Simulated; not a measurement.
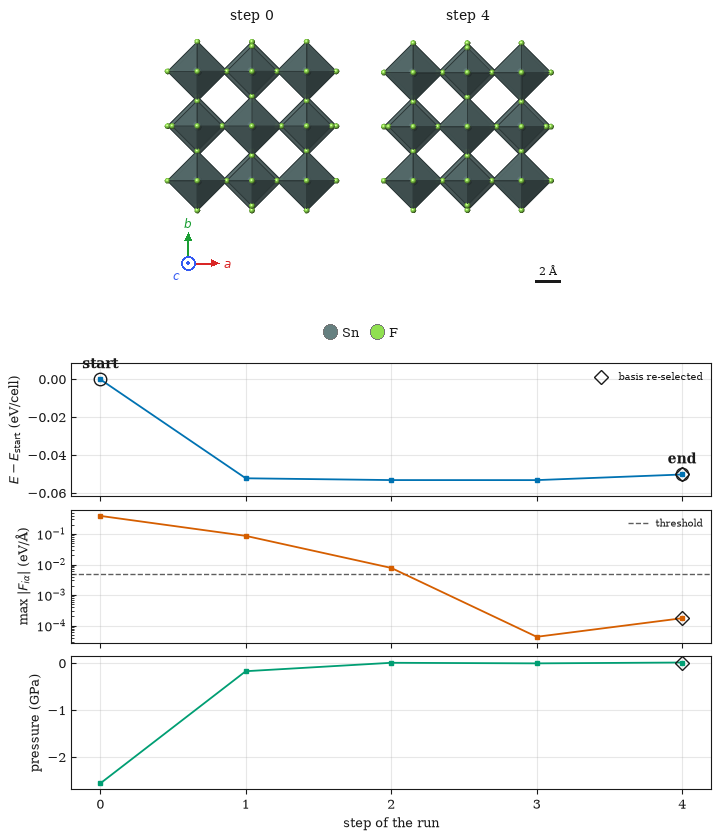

First and last geometry of a relaxation of a crystal of SnF₃ (built on the measured structure type), with the history of the run. Style: polyhedral. Shown: the conventional cell (4 times the calculation's cell), along the c axis. Lengths and directions refer to the drawn axes.

Theory: DFT, r2SCAN+rVV10, plane waves, PAW.

Input file:
```yaml
crystal:
  lattice:
    - [0.0, 4.382488232, 4.382488232]
    - [4.382488232, 0.0, 4.382488232]
    - [4.382488232, 4.382488232, 0.0]
  atoms:
    - { symbol: Sn, position: [0.0, 0.0, 0.0] }
    - { symbol: Sn, position: [0.5, 0.5, 0.5] }
    - { symbol: F, position: [0.7285509742, 0.2714490258, 0.2714490258] }
    - { symbol: F, position: [0.2714490258, 0.7285509742, 0.2714490258] }
    - { symbol: F, position: [0.2714490258, 0.7285509742, 0.7285509742] }
    - { symbol: F, position: [0.7285509742, 0.2714490258, 0.7285509742] }
    - { symbol: F, position: [0.2714490258, 0.2714490258, 0.7285509742] }
    - { symbol: F, position: [0.7285509742, 0.7285509742, 0.2714490258] }
kpoints:
  mp_grid: { grid: [4, 4, 4] }
hamiltonian:
  xc: r2scan
  dispersion: rvv10
scf:
  occupations: { method: fermi_dirac, width: 0.02 }
relax:
  f_tol: 0.005
  cell: {}
```

Question: What do the curves and the structures tell?

Answer: It converged. The largest moves relative to the cell, 0.006 Å, are those of F3, F4, F5, F6, F7 and F8. F7 goes along +c. Sn stays in place. Cell: a = b = c 8.765 → 8.673 Å (−1.1 %). Volume −3.1 %. Some distances before and after: Sn2–F3 2.003 → 1.976 Å, Sn1–F3 2.379 → 2.360 Å. The space group stays Fm-3m (No. 225). The energy falls by 50.2 meV per cell of the calculation in 3 accepted moves (4 points after the start). The largest force component goes from 0.39 to 0.00018 eV/Å. Pressure: −2.56 GPa at the start and 0.02 GPa at the end. The SCF was repeated once at an unchanged geometry on a basis and grid sized afresh for the cell, which shifted the energy by 3.0 meV per cell of the calculation at most. The run took about 40 s of wall time on a shared GPU.
